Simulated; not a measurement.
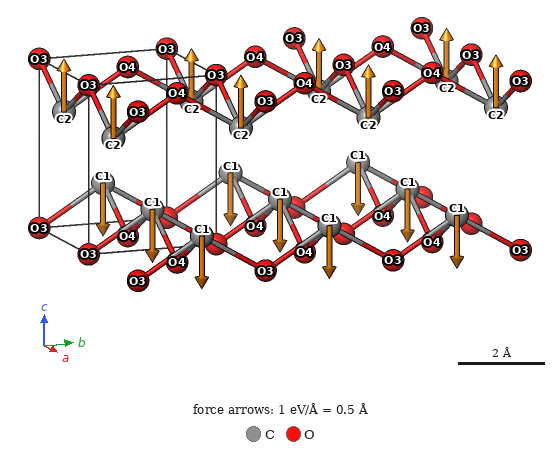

A changed version of a symmetric starting cell of CO (made from another compound by putting C in place of Pb), with the computed forces as orange arrows. Besides, all lengths are scaled by +0.8 % (volume +2.4 %). The picture is a ball-and-stick view of the cell of the calculation, repeated 2 × 3 × 1 with one cell outlined, seen slightly off an axis.

These are results of DFT PBE, scalar-relativistic, plane waves, PAW, not measurements. Set-up: plane-wave cutoff 420 eV; k-point mesh 14 × 14 × 10; occupations gaussian; smearing width 0.1 eV; no spin polarisation.

Describe the distortion and the response.

The atoms keep their fractional coordinates. No relaxation follows. The starting cell wasn't computed here and needn't be at equilibrium, so the pressure needn't be due to the change alone. Among the bonded contacts that change: C–O 1.854 → 1.868 Å. The space group stays P4/nmm (No. 129). The pressure is −14.3 GPa (not all of it need come from the change, since the unchanged cell can be under pressure at this level too). The principal stresses (compression positive) are −18.3 GPa along c and −12.3 GPa across it. The largest forces, 2.6 eV/Å, act on C1 and C2; on C1 it points along −c.

Run time: the PBE single point behind this (4 atoms in its input) took 5.5 s of wall time on one thread (processor not recorded). The program was a development build.
